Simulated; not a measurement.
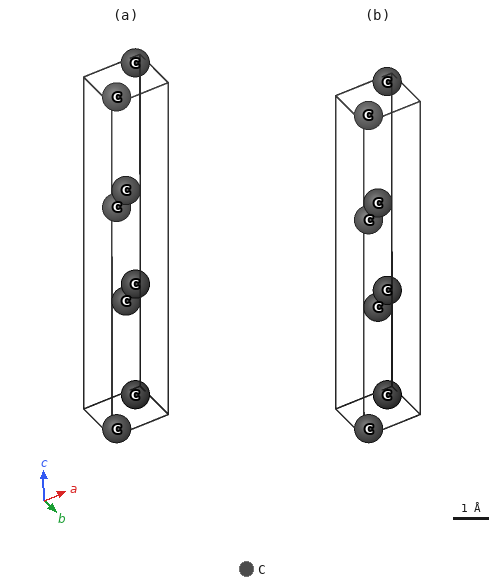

Left: crystalline C. Right: the same structure after one change, at the same scale. Style: ball-and-stick. Shown: the conventional cell (3 times the calculation's cell), from a free direction. Lengths and directions refer to the drawn axes.

Level of theory: DFT PBE+D3(BJ), scalar-relativistic, plane waves, PAW. Set-up: plane-wave cutoff 420 eV; k-point mesh 14 × 14 × 8; occupations gaussian; smearing width 0.02 eV; no spin polarisation.

**Which change leads from the left to the right?**

The volume is changed by −6.0 %. The cell's shape and the atoms are relaxed at that volume.

**What does the change do?**

The volume changes by −6.0 %, with a = b 2.465 → 2.460 Å (−0.2 %), c 10.122 → 9.554 Å (−5.6 %). No atom moves by more than 0.005 Å relative to the cell. The space group, which depends on the tolerance, stays R-3m (No. 166). Energy change: +4.0 meV per atom. Pressure: 0.0 GPa before, 2.7 GPa after. The gap on the k-mesh goes from 0.69 to 0.47 eV.

Wall times with 2 atoms in the input: PBE+D3(BJ) fixed-volume relaxation, 23 s; PBE+D3(BJ) cell relaxation, 37 s. They ran on one thread of Arm Neoverse V2. Each time covers all that its run computed. The hosts were shared with other jobs. The program was a development build.
